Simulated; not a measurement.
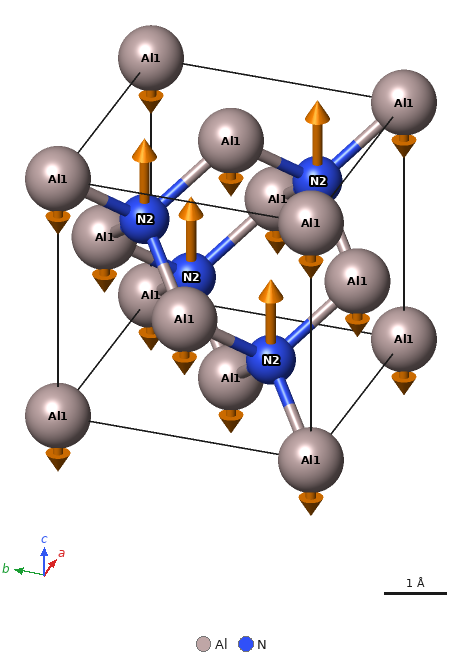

One vibrational mode of a crystal of AlN relaxed at 4 GPa at the zone centre. The orange arrows give the relative displacements of the atoms. A ball-and-stick model of the conventional cell (4 times the calculation's cell), seen from a free direction. Lengths and directions refer to the drawn axes.

Computed with DFT PBE, scalar-relativistic, plane waves, PAW. (plane-wave cutoff 420 eV; k-point mesh 10 × 10 × 10; occupations fixed; target pressure 4 GPa; no spin polarisation)

Frequencies are those without the non-analytic (LO–TO) term.

What mode is this, and where does it lie in the spectrum?

Answer. This is the T₂ mode (triply degenerate; one member of the set is drawn) at 653 cm⁻¹, the only optical level, infrared- and Raman-active by symmetry. The N sublattice moves against the Al sublattice, along c; the kinetic energy is shared as N 66 %, Al 34 %. Its infrared intensity is 49 (D/Å)²/amu for the set. The value is the transverse one; the longitudinal partner lies at 887 cm⁻¹.

Timing: the PBE phonon run behind this took 28 s (wall time) on one thread of Arm Neoverse V1, with a peak memory of 0.45 GiB. Launch command: `dft run input.yaml --threads 1 --pin off --max-ram 3072MiB --backend cpu --events-out ev --progress --plain --runs-dir out`. The host was shared, and the program was a development build.
